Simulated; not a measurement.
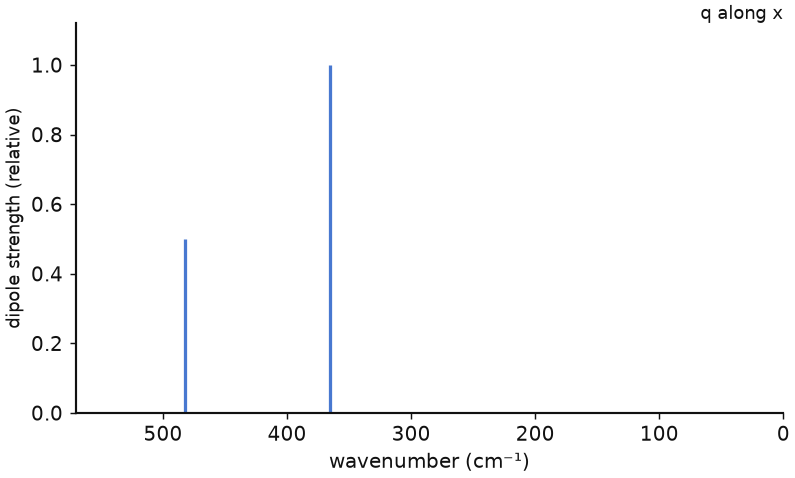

Plotted: polar optical modes, transverse and longitudinal, approaching the zone centre along x for MgS, space group Fm-3m (No. 225). The spectrum is scaled to its strongest line.

Structure:
```yaml
crystal:
  lattice:
    - [0.00000, 2.44153, 2.44153]
    - [2.44153, 0.00000, 2.44153]
    - [2.44153, 2.44153, 0.00000]
  atoms:
    - { symbol: Mg, position: [0.00000, 0.00000, 0.00000] }
    - { symbol: S, position: [0.50000, 0.50000, 0.50000] }
```

How it was computed, with an electronic-structure code: optical phonons of an insulator on the approach to the zone centre along x, y and z with the field of polar modes, imaginary frequencies are negative; plane waves with PAW datasets. Level: PBEsol, no spin polarisation.

- wave cutoff: 420 eV
- k mesh: 8×8×8
- occupations: fixed
- pressure: 20 GPa

### Which of the stronger lines are transverse and which longitudinal?

The transverse (TO, twofold) lines lie at 365.6 and the longitudinal (LO) ones at 482.5 cm⁻¹, the same along x, y and z by the cubic symmetry.

The PBEsol phonon run behind this took 24 s (wall time) on one thread of Intel Xeon Platinum 8259CL (Skylake/Cascade Lake), with a peak memory of 0.46 GiB. The host was shared, so the time is rough. The program was a development build.
